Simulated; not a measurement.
# LiTaO3: the cell at several levels of theory

Cell and atoms of LiTaO3 (LiNbO3 type) are relaxed in turn with PBE and r2SCAN. This is a trial cell built on a prototype, not taken from a measured structure, and it needn't be the compound's ground state.

Program: an electronic-structure code. PAW datasets, plane waves, zero pressure. The calculation is spin-unpolarised, and the structure need not be a phase that has been made.

**Measured values to compare with.**

Lithium tantalate, LiTaO₃: ferroelectric phase, R3c

Rietveld refinement of X-ray diffraction from a powder made by solid-state reaction gives a = 5.1523 ± 0.0001 Å and c = 13.7768 ± 0.0001 Å at room temperature, in the hexagonal setting [1]. Variable-temperature diffraction on the powder places the ferroelectric Curie point at 966 ± 3 K [1], in agreement with 963 K for a stoichiometric crystal, quoted there from earlier work [1].

The optical absorption edge, read where the absorption coefficient reaches 20 cm⁻¹, lies at 263.5 nm in a near-stoichiometric crystal treated by vapour transport equilibration [2] and at 264 nm in an undoped near-stoichiometric crystal [4], both about 4.7 eV. A Tauc plot for a congruent, z-cut crystal gives 4.64 eV [3]. Lithium deficiency may account for part of the difference, since the as-grown crystal absorbed at longer wavelengths than the treated one [2], but the two ways of reading the edge also differ. Relative to a static calculation, thermal expansion and zero-point motion lengthen a slightly, while electron–phonon coupling and excitonic effects lower the absorption edge.

A sharp photoluminescence excitation peak at 4.8 eV in a polycrystalline sol-gel film on Pt/Si was assigned to an allowed transition at Γ with the help of calculated bands [5]. It is doubtful as a measure of a critical point, because such a peak does not by itself identify the transition.

Sources

[1] "Crystallographic and optical study of LiNb1 − xTaxO3" (2017, doi:10.1107/S2052520617004711)
[2] "Influence of Li-stoichiometry on electrical and acoustic properties and temperature stability of Li(Nb,Ta)O$_{3}$ solid solutions up to 900 {\deg}C" (2024, arXiv:2403.06713)
[3] "Long-lived, pulse-induced absorption in $\mathrm{LiNb}_{1-x}\mathrm{Ta}_x\mathrm{O}_3$ solid solutions: the case of three intrinsic defect sites for electron localization with strong coupling" (2024, arXiv:2403.16274)
[4] "Optical Properties of Mg, Fe, Co-Doped Near-Stoichiometric LiTaO3 Single Crystals" (2012, doi:10.3390/ma5020227)
[5] "Resonant Raman of OH/OD vibrations and photoluminescence studies in LiTaO3 thin film" (2008, arXiv:0805.3884)

The values used for the comparison:

From “Crystallographic and optical study of LiNb1 − xTaxO3”, 2017, pmc:5642313, for a powder of LiTaO3 at 300 K: lattice constant a 5.1523 ± 0.0001 Å; lattice constant c 13.7768 ± 0.0001 Å.

The results are compared with them further down.

## (1) The system as given

This is the cell as the run starts from it, not yet at rest; its lengths are not the crystal's.

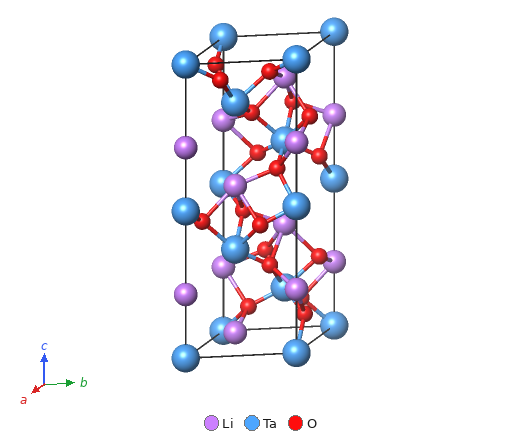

View slightly off an axis; lithium purple, tantalum blue, oxygen red. The conventional cell is drawn.

Coordinates:

```
Li Ta O
1.0
     2.63169    1.51940    4.73425
    -2.63169    1.51940    4.73425
     0.00000   -3.03881    4.73425
Li Ta O
2 2 6
Direct
  0.78300 0.78300 0.78300
  0.28300 0.28300 0.28300
  0.50000 0.50000 0.50000
  0.00000 0.00000 0.00000
  0.61100 0.21900 0.85900
  0.85900 0.61100 0.21900
  0.11100 0.35900 0.71900
  0.21900 0.85900 0.61100
  0.71900 0.11100 0.35900
  0.35900 0.71900 0.11100
```

## (2) Relaxing with PBE

input.yaml reads:

```yaml
crystal:
  lattice:
    - [2.6316864, 1.5194048515, 4.7342506667]
    - [-2.6316864, 1.5194048515, 4.7342506667]
    - [0.0, -3.0388097029, 4.7342506667]
  atoms:
    - { symbol: Li, position: [0.783, 0.783, 0.783] }
    - { symbol: Li, position: [0.283, 0.283, 0.283] }
    - { symbol: Ta, position: [0.5, 0.5, 0.5] }
    - { symbol: Ta, position: [1.0, 1.0, 0.0] }
    - { symbol: O, position: [0.611, 0.219, 0.859] }
    - { symbol: O, position: [0.859, 0.611, 0.219] }
    - { symbol: O, position: [0.111, 0.359, 0.719] }
    - { symbol: O, position: [0.219, 0.859, 0.611] }
    - { symbol: O, position: [0.719, 0.111, 0.359] }
    - { symbol: O, position: [0.359, 0.719, 0.111] }
kpoints:
  mp_grid: { grid: [6, 6, 6] }
hamiltonian:
  xc: pbe
scf:
  occupations: { method: fermi_dirac, width: 0.02 }
relax:
  f_tol: 0.005
  cell: {}
output:
  write_density: true
  write_potential: true
  elf: true
  volumetric_format: npy
```

Started as:

```bash
$ dft run input.yaml --threads 2 --pin off --max-ram 20275MiB --backend cpu --events-out ev --progress --plain --runs-dir out
```

What it wrote:

```text
Engine: dft, x86_64-unknown-linux-gnu
Pseudopotentials: kind: paw
Pseudopotential: Li, paw, valence charge 3, recommended cutoff 420 eV (normal), Li.paw
Pseudopotential: Ta, paw, valence charge 13, recommended cutoff 420 eV (normal), Ta.paw
Pseudopotential: O, paw, valence charge 6, recommended cutoff 420 eV (normal), O.paw
Functional definition: PBE
  parameter kappa = 0.804
  parameter beta = 0.06672455060314922
  exchange = pbe_x(kappa = kappa, mu = beta*pi^2/3)
  correlation = pbe_c(beta = beta)
Crystal: 10 atoms, lattice volume = 113.582 Å³
Basis set: ecut = 420 eV, 2253 PW (Γ), exchange–correlation on 80×80×80 points (8 copies of the dense FFT grid, shifted against one another)
Bands: 44, of which v1, the nominal top of the filled ones, is band 34 counted from 1 (33 counted from 0)
Symmetry: 6 space group operations
Space group: R3c (ITA 161), of the structure as read, at distance tolerance 4.8e-5 Å
k-points: 32 of 216 (time reversal used)
Non-local potential: Li, projectors of the file, l = 0: 3, l = 1: 2, l = 2: 1
Non-local potential: Ta, projectors of the file, l = 0: 3, l = 1: 2, l = 2: 2, l = 3: 1
Non-local potential: O, projectors of the file, l = 0: 2, l = 1: 2, l = 2: 1
PAW form: soft (Blöchl's): semilocal exchange-correlation on the pseudo side does not see the compensation charge
PAW one-centre angular grid: Li, 110 points (default); XC on 64 Gauss nodes
PAW one-centre angular grid: Ta, 590 points (default); XC on 64 Gauss nodes
PAW one-centre angular grid: O, 110 points (default); XC on 64 Gauss nodes
Initial density: superposition of atomic densities (neutral atoms: chi_scale 0, normalization atom), corrected by the library's trained network
Initial wavefunctions: pseudopotential atomic-orbital guess
Functional: x = pbe(κ = 0.804, μ = 0.2195149727645171), c = pbe(β = 0.06672455060314922)
SCF iter   1: F=—  HF=-23690.584454 eV  |F-HF|=—  |Δ(HF+E_count)|=         —  Δρ=1.46e-3  dr2=1.00e-3  ethr=1.77e-3  ⟨swp⟩=6.3  Hψ=5839  notcnv=0  defer=2
preconditioner: auto → Resta (q_TF=auto, 2.505 Å⁻¹)  ε∞=5.1  [insulator: Δε(μ)=4.008 eV  Ē_g=11.922 eV  σ=0.020 eV  W_gap=1.00  n_scr=26 (ndim 8)  ℏωp=24.1 eV  f_vac=0.023  D(μ)=0.00/eV (n_scr^D=0)  ε∞_Penn≈5.1]
SCF iter   2: F=—  HF=-23690.585648 eV  |F-HF|=—  |Δ(HF+E_count)|=   1.19e-3  Δρ=8.28e-4  dr2=2.58e-4  ethr=1.48e-6  ⟨swp⟩=2.0  Hψ=2829  notcnv=0  defer=105
SCF iter   3: F=—  HF=-23690.586287 eV  |F-HF|=—  |Δ(HF+E_count)|=   6.39e-4  Δρ=3.82e-4  dr2=7.51e-5  ethr=3.80e-7  ⟨swp⟩=2.0  Hψ=1990  notcnv=0  defer=105
SCF iter   4: F=—  HF=-23690.586458 eV  |F-HF|=—  |Δ(HF+E_count)|=   1.71e-4  Δρ=5.48e-5  dr2=3.43e-6  ethr=1.10e-7  ⟨swp⟩=2.0  Hψ=2024  notcnv=0  defer=105
SCF iter   5: F=—  HF=-23690.586462 eV  |F-HF|=—  |Δ(HF+E_count)|=   3.92e-6  Δρ=1.62e-5  dr2=3.49e-7  ethr=5.04e-9  ⟨swp⟩=2.0  Hψ=1897  notcnv=0  defer=105
SCF iter   6: F=-23690.586462 eV  HF=-23690.586462 eV  |F-HF|=2.04e-8  |Δ(HF+E_count)|=   3.93e-7  Δρ=4.54e-6  dr2=2.74e-8  ethr=1.47e-10  ⟨swp⟩=8.8  Hψ=8359  notcnv=0
SCF 1 converged in 6 iterations: F = -23690.586462 eV  dr2 = 2.74e-8
relax step   1: F+E_penalty+E_count = -23690.58646218 eV  Δ(F+E_penalty+E_count) = +0.000e0 eV  max|allowed force component| = 4.601e-1 eV/Å  Δτ_max = 0.0000 Å  P = -8.427 GPa  Ω = 113.582 Å³  (6 SCF iters, dr2 threshold 1.00e-7 eV, accepted)
[... from here on, the SCF cycles and remarks between the steps are left out ...]
relax step   2: F+E_penalty+E_count = -23690.75622131 eV  Δ(F+E_penalty+E_count) = -1.698e-1 eV  max|allowed force component| = 5.296e-1 eV/Å  Δτ_max = 0.0216 Å  P = +1.281 GPa  Ω = 108.796 Å³  energy of the carried Pulay correction = +1.881e-2 eV  (6 SCF iters, dr2 threshold 1.00e-6 eV, accepted)
relax step   3: F+E_penalty+E_count = -23690.76687712 eV  Δ(F+E_penalty+E_count) = -1.066e-2 eV  max|allowed force component| = 3.797e-1 eV/Å  Δτ_max = 0.0070 Å  P = +0.405 GPa  Ω = 108.985 Å³  energy of the carried Pulay correction = +1.805e-2 eV  (5 SCF iters, dr2 threshold 1.00e-6 eV, accepted)
relax step   4: F+E_penalty+E_count = -23690.78425779 eV  Δ(F+E_penalty+E_count) = -1.738e-2 eV  max|allowed force component| = 6.488e-2 eV/Å  Δτ_max = 0.0203 Å  P = -0.118 GPa  Ω = 108.702 Å³  energy of the carried Pulay correction = +1.919e-2 eV  (5 SCF iters, dr2 threshold 1.00e-6 eV, accepted)
relax step   5: F+E_penalty+E_count = -23690.78666510 eV  Δ(F+E_penalty+E_count) = -2.407e-3 eV  max|allowed force component| = 3.314e-2 eV/Å  Δτ_max = 0.0127 Å  P = -0.059 GPa  Ω = 108.651 Å³  energy of the carried Pulay correction = +1.939e-2 eV  (5 SCF iters, dr2 threshold 2.63e-7 eV, accepted)
relax step   6: F+E_penalty+E_count = -23690.78776448 eV  Δ(F+E_penalty+E_count) = -1.099e-3 eV  max|allowed force component| = 3.844e-2 eV/Å  Δτ_max = 0.0170 Å  P = -0.042 GPa  Ω = 108.586 Å³  energy of the carried Pulay correction = +1.965e-2 eV  (6 SCF iters, dr2 threshold 9.13e-8 eV, accepted)
relax step   7: F+E_penalty+E_count = -23690.78829155 eV  Δ(F+E_penalty+E_count) = -5.271e-4 eV  max|allowed force component| = 6.310e-3 eV/Å  Δτ_max = 0.0074 Å  P = -0.019 GPa  Ω = 108.585 Å³  energy of the carried Pulay correction = +1.966e-2 eV  (5 SCF iters, dr2 threshold 1.62e-7 eV, accepted)
relax step   8: F+E_penalty+E_count = -23690.78837396 eV  Δ(F+E_penalty+E_count) = -8.240e-5 eV  max|allowed force component| = 7.067e-4 eV/Å  Δτ_max = 0.0008 Å  P = +0.003 GPa  Ω = 108.568 Å³  energy of the carried Pulay correction = +1.972e-2 eV  (6 SCF iters, dr2 threshold 2.49e-9 eV, accepted)
relax step   9: F+E_penalty+E_count = -23690.77271394 eV  Δ(F+E_penalty+E_count) = +1.566e-2 eV  max|allowed force component| = 6.556e-4 eV/Å  Δτ_max = 0.0000 Å  P = -0.273 GPa  Ω = 108.568 Å³  stress off target by 3.07e-1 GPa  SCF on the basis re-selected at this cell (its energy is not comparable with the rows above)  (6 SCF iters)
relax step  10: F+E_penalty+E_count = -23690.77441827 eV  Δ(F+E_penalty+E_count) = -1.704e-3 eV  max|allowed force component| = 2.704e-2 eV/Å  Δτ_max = 0.0019 Å  P = +0.574 GPa  Ω = 108.064 Å³  energy of the carried Pulay correction = +2.024e-3 eV  (5 SCF iters, dr2 threshold 2.36e-7 eV, rejected (line search))
relax step  11: F+E_penalty+E_count = -23690.77376728 eV  Δ(F+E_penalty+E_count) = -1.053e-3 eV  max|allowed force component| = 1.582e-2 eV/Å  Δτ_max = 0.0038 Å  P = -0.148 GPa  Ω = 108.342 Å³  energy of the carried Pulay correction = +9.137e-4 eV  (7 SCF iters, accepted)
relax step  12: F+E_penalty+E_count = -23690.77386926 eV  Δ(F+E_penalty+E_count) = -1.020e-4 eV  max|allowed force component| = 1.238e-3 eV/Å  Δτ_max = 0.0014 Å  P = -0.008 GPa  Ω = 108.333 Å³  energy of the carried Pulay correction = +9.508e-4 eV  (5 SCF iters, dr2 threshold 5.52e-8 eV, accepted)
relax step  13: F+E_penalty+E_count = -23690.77293882 eV  Δ(F+E_penalty+E_count) = +9.304e-4 eV  max|allowed force component| = 1.257e-3 eV/Å  Δτ_max = 0.0000 Å  P = -0.017 GPa  Ω = 108.333 Å³  stress off target by 2.18e-2 GPa  SCF on the basis re-selected at this cell (its energy is not comparable with the rows above)  (5 SCF iters)
basis re-selected at this cell: Δ(F+E_penalty+E_count) = +9.304e-4 eV, ΔP = -0.009 GPa vs the last step (what re-selecting the basis moved, of the pressure what is left beyond the Pulay correction that the steps carried, after the strain that the cell walked since its last selection, with what the two solves' SCF thresholds leave and, on support functions, any second-order correction that the steps lacked; it is no measure of the basis error at this ecutwfc). This SCF's stress stands 2.18e-2 GPa from its target on what of the cell is left free (relax.cell.stress_tol is 5.00e-2 GPa) and its largest allowed force component is 1.26e-3 eV/Å (relax.f_tol is 5.00e-3 eV/Å): within both
SCF converged after 5 iterations
Free energy (F): -23690.772939 eV
Harris-Foulkes:  -23690.772939 eV  (|F-HF|=0.00e0)
Internal energy: -23690.772939 eV  (E = F + TS)
E sigma→0 (E₀):  -23690.772939 eV
Fermi energy:    9.293026 eV
--- Per-component energies (eV) ---
  E_band       = -611.021923
  E_kinetic    = 1821.862418
  E_local      = -4050.077296  (includes V_loc(G=0)·N_el)
  E_nonlocal   = 249.556998
  E_hartree    = 1416.970117
  E_xc         = -900.789248
  E_vxc        = -1000.026693  (∫ρ·V_xc dr)
  E_paw        = -17784.378613  (= ΣΔE_a)
  E_vpaw       = -466.292701  (= ΣTr[D̂ρ^β])
  E_aug_tail   = 0.015069  (compensation charges beyond the density's cutoff)
  E_ewald      = -4443.932385
  E_smearing   = -0.000000  (= −TS)
  E_closure    = -0.000000  (closes the sum)
  Σ components = -23690.772939   (vs F -23690.772939, Δ=0.00e0)
--- Forces (eV/Å), atoms counted from 1 ---
  atom   1  Li     0.00000000    -0.00000000    -0.00042411
  atom   2  Li     0.00000000    -0.00000000    -0.00042411
  atom   3  Ta     0.00000000     0.00000000     0.00125718
  atom   4  Ta    -0.00000000     0.00000000     0.00125718
  atom   5  O     -0.00031169     0.00058503    -0.00027764
  atom   6  O     -0.00035080    -0.00056244    -0.00027764
  atom   7  O      0.00035080    -0.00056244    -0.00027764
  atom   8  O      0.00066249    -0.00002258    -0.00027764
  atom   9  O      0.00031169     0.00058503    -0.00027764
  atom  10  O     -0.00066249    -0.00002258    -0.00027764
  max |Σ_I F_I| component: 3.26e-7 eV/Å
--- Stress (GPa, compression-positive) ---
       -0.015295      -0.000000      -0.000000
       -0.000000      -0.015295      -0.000000
       -0.000000      -0.000000      -0.021832
  P = ⅓ Tr σ = -0.0175 GPa (-0.175 kbar)
--- Band table (eV; the first three rows and the last of 32) ---
  k-point 0: bands = ["-59.6222", "-59.6184", "-35.3414", "-35.3390", "-26.2581", "-26.2581", "-26.2278", "-26.1554", "-26.1554", "-26.1067", "-9.9183", "-9.0543", "-9.0543", "-8.1521", "-8.0060", "-8.0060", "2.7309", "2.8114", "2.8114", "3.1996", "3.1996", "3.4458", "5.0958", "5.0958", "5.2645", "6.1208", "6.6081", "6.7104", "6.7104", "6.9016", "6.9016", "6.9997", "7.3678", "7.3678", "11.1853", "11.1853", "11.5261", "13.1631", "13.1631", "13.7061", "14.2010", "16.0677", "16.0677", "17.6584"]
[... 3 lines left out ...]
--- Relaxed structure (11 steps of the walk, 10 accepted, 2 SCFs on fresh bases) ---
  F+E_penalty+E_count = -23690.77293882 eV   max|allowed force component| = 1.257e-3 eV/Å   (the final SCF, on the basis selected at the relaxed cell)
  cell:  # Å, volume = 108.3328 Å³
    - [2.595868822377841, 1.4987255633971415, 4.640918029137343]
    - [-2.595868822377841, 1.4987255633971415, 4.640918029137343]
    - [-2.932159268070001e-34, -2.9974511267452684, 4.640918029153172]
  atoms:
    - { symbol: Li, position: [0.7786927763453196, 0.7786927763453196, 0.7786927763453199] }
    - { symbol: Li, position: [0.2786927763453197, 0.2786927763453197, 0.27869277634531975] }
    - { symbol: Ta, position: [0.4965687743009206, 0.4965687743009206, 0.4965687743009207] }
    - { symbol: Ta, position: [0.9965687743009205, 0.9965687743009205, -0.0034312256990792767] }
    - { symbol: O, position: [0.6151383166795479, 0.22293258132952998, 0.858667551344682] }
    - { symbol: O, position: [0.8586675513446818, 0.6151383166795478, 0.22293258132952976] }
    - { symbol: O, position: [0.11513831667954794, 0.35866755134468187, 0.7229325813295299] }
    - { symbol: O, position: [0.22293258132952998, 0.8586675513446818, 0.615138316679548] }
    - { symbol: O, position: [0.7229325813295298, 0.11513831667954783, 0.35866755134468176] }
    - { symbol: O, position: [0.35866755134468176, 0.7229325813295299, 0.11513831667954794] }
```

Wall time 63 s (2 threads of AMD EPYC 7R13 (Zen 3), shared host); peak memory 0.67 GiB.

The steps:

```
step  energy change (meV/atom)  largest force (eV/Å)  pressure (GPa)  volume (Å³/atom)
   1                       0.0                0.4601           -8.43            11.358
   2                     -17.0                0.5296            1.28            10.880
   3                     -18.0                0.3797            0.40            10.899
   4                     -19.8                0.0649           -0.12            10.870
   5                     -20.0                0.0331           -0.06            10.865
   6                     -20.1                0.0384           -0.04            10.859
   7                     -20.2                0.0063           -0.02            10.859
   8                     -20.2                0.0007            0.00            10.857
   9                     -18.6                0.0007           -0.27            10.857
 10*                     -18.8                0.0270            0.57            10.806
  11                     -18.7                0.0158           -0.15            10.834
  12                     -18.7                0.0012           -0.01            10.833
  13                     -18.6                0.0013           -0.02            10.833
```

A star marks a trial step that the optimiser took back.

Steps 9, 13 solve the same cell on a plane-wave basis chosen anew, so the energy can jump there without a move.

The table lists every geometry solved, with passes on a fresh basis, whose energies don't compare exactly with the rows above.

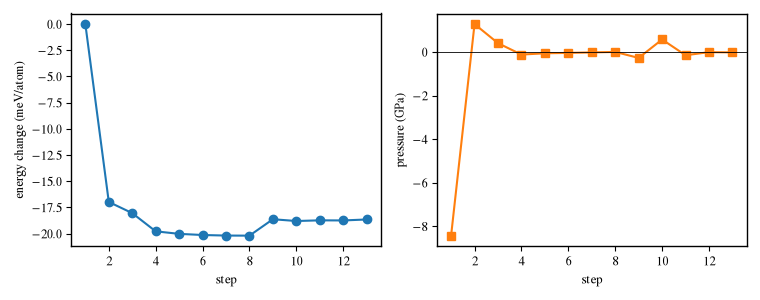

Energy and pressure along the relaxation.

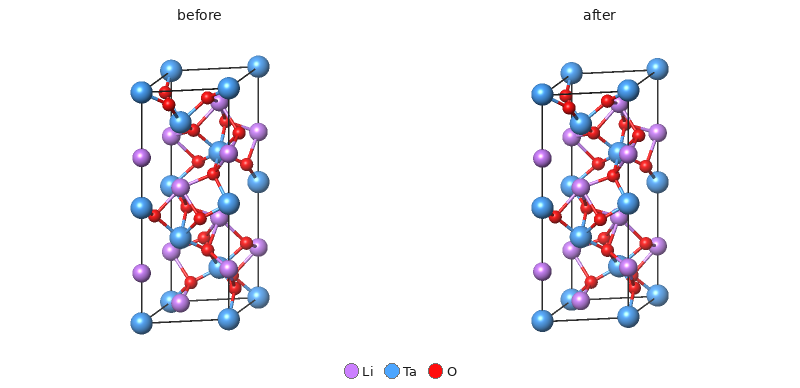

The cell before (left) and after (right), drawn at the same scale.

|  | before | after | change |
| --- | --- | --- | --- |
| a (Å) | 5.263 | 5.192 | -1.36 % |
| c (Å) | 14.203 | 13.923 | -1.97 % |
| volume (Å³/atom) | 11.358 | 10.833 | -4.62 % |
| shortest distance (Å) | 1.920 | 1.923 | +0.15 % |
| space group | R3c | R3c | same |

The maps below are laid out on this run's own conventional cell (a, b, c = 5.192, 5.192, 13.923 Å).

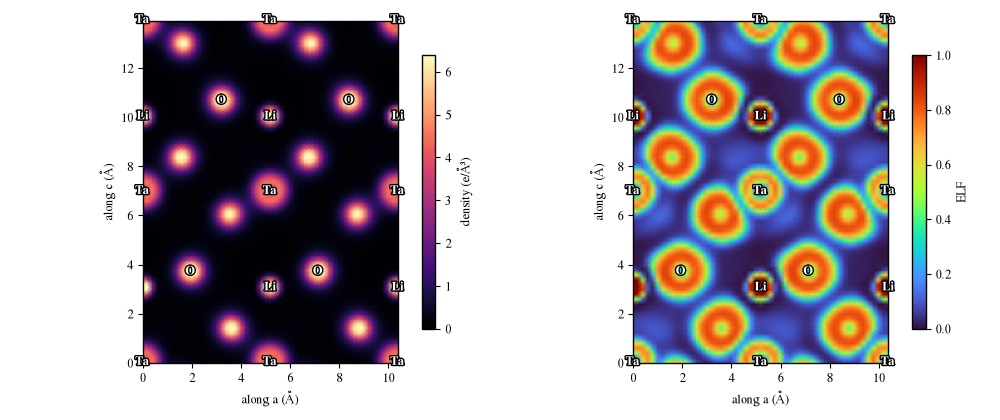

Density (left) and ELF (right) in a lattice plane of the grid's cell (edges 5.19 and 13.92 Å, at 0.000 of the third edge), which holds Li and Ta and O. Only atoms in the plane are labelled; the density scale stops at 6.39 e/Å³. Both are smooth fields of the valence electrons: close to the nuclei they are not physical.

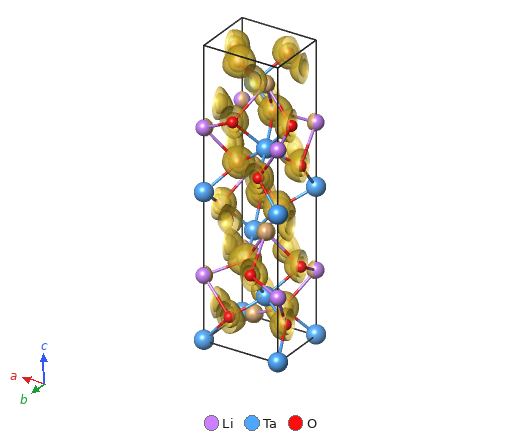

Surface of ELF = 0.79, drawn in one cell.

Outside the cores ELF peaks at 0.85 on the O–Li line, 0.7 Å from O; 0.85 in the shell around O, 0.6 Å from O; 0.83 beside O, off the lines to its neighbours, 0.7 Å from O.

(Continued in part 2 of 2.)
